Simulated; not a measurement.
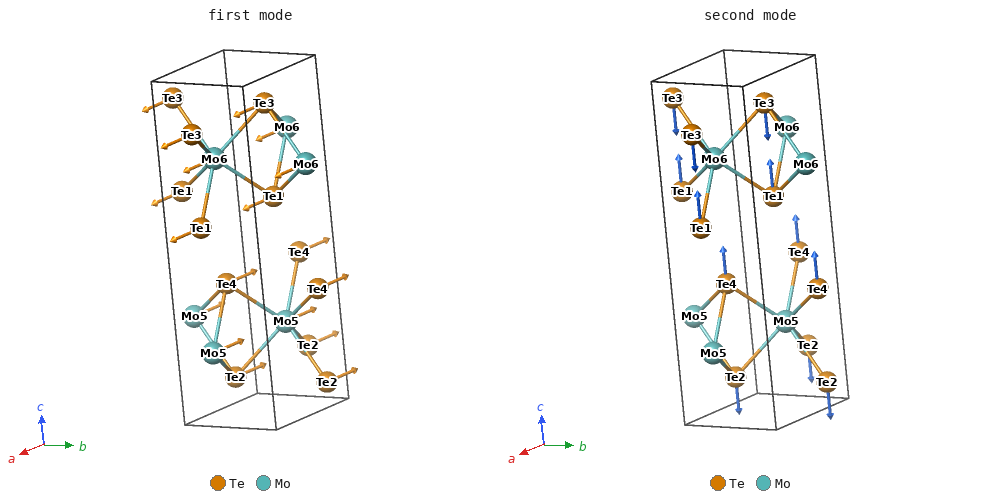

The system is Te2Mo (P6_3/mmc, No. 194; 6 atoms in the cell); the picture shows the reference structure; its two panels give the patterns of the first and the second mode as arrows. The energy is mapped over two normal modes frozen in (zone-centre modes of the 6-atom cell of this scan). Coordinates scanned: (1) amplitude of mode 4 (39 cm⁻¹), largest displacement; (2) amplitude of mode 11 (175 cm⁻¹), largest displacement. Nothing is relaxed (the cell and all other modes fixed). Grid: 7 × 7 points; 16 points were computed and 33 follow by symmetry. Points are written as (first, second). Energies are in eV per cell, from the lowest grid point. Computed with DFT PBEsol+D3(BJ), scalar-relativistic, plane waves, PAW. Settings: cutoff 420 eV, k-mesh 12×12×4 in the order of the run's cell vectors, gaussian smearing 0.03 eV, no spin polarisation.

Its coordinates:

```yaml
crystal:
  lattice:
    - [3.43426, 0.00000, 0.00000]
    - [-1.71713, 2.97415, 0.00000]
    - [0.00000, 0.00000, 13.33922]
  atoms:
    - { symbol: Te, position: [0.33333, 0.66667, 0.61390] }
    - { symbol: Te, position: [0.66667, 0.33333, 0.11390] }
    - { symbol: Te, position: [0.33333, 0.66667, 0.88610] }
    - { symbol: Te, position: [0.66667, 0.33333, 0.38610] }
    - { symbol: Mo, position: [0.33333, 0.66667, 0.25000] }
    - { symbol: Mo, position: [0.66667, 0.33333, 0.75000] }
```

Range: amplitude of mode 4 (39 cm⁻¹), largest displacement from −0.48 to 0.48 Å; amplitude of mode 11 (175 cm⁻¹), largest displacement from −0.089 to 0.089 Å.

Predict the map.

Answer. The lowest grid point is at (0.00 Å, 0.000 Å). No other kind of well shows on this grid. The highest grid point, (−0.48 Å, −0.089 Å), lies 0.600 eV above the lowest.

```
second ↓, first →  −0.48  −0.32  −0.16   0.00   0.16   0.32   0.48
            0.089  0.600  0.412  0.276  0.227  0.276  0.412  0.600
            0.059  0.474  0.286  0.150  0.101  0.150  0.286  0.474
            0.030  0.399  0.211  0.074  0.025  0.074  0.211  0.399
            0.000  0.374  0.185  0.049  0.000  0.049  0.185  0.374
           −0.030  0.399  0.211  0.074  0.025  0.074  0.211  0.399
           −0.059  0.474  0.286  0.150  0.101  0.150  0.286  0.474
           −0.089  0.600  0.412  0.276  0.227  0.276  0.412  0.600
```

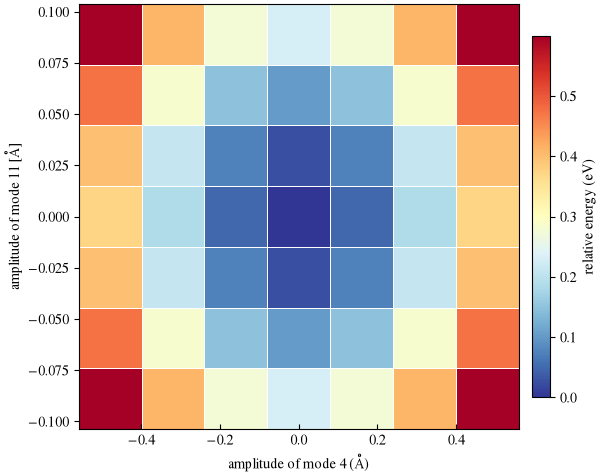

In the figure: one coloured cell a grid point.

The whole map (16 points run) took 27 min on 2 threads of Arm Neoverse N1 (shared host).

PAW datasets: the set soft_1.
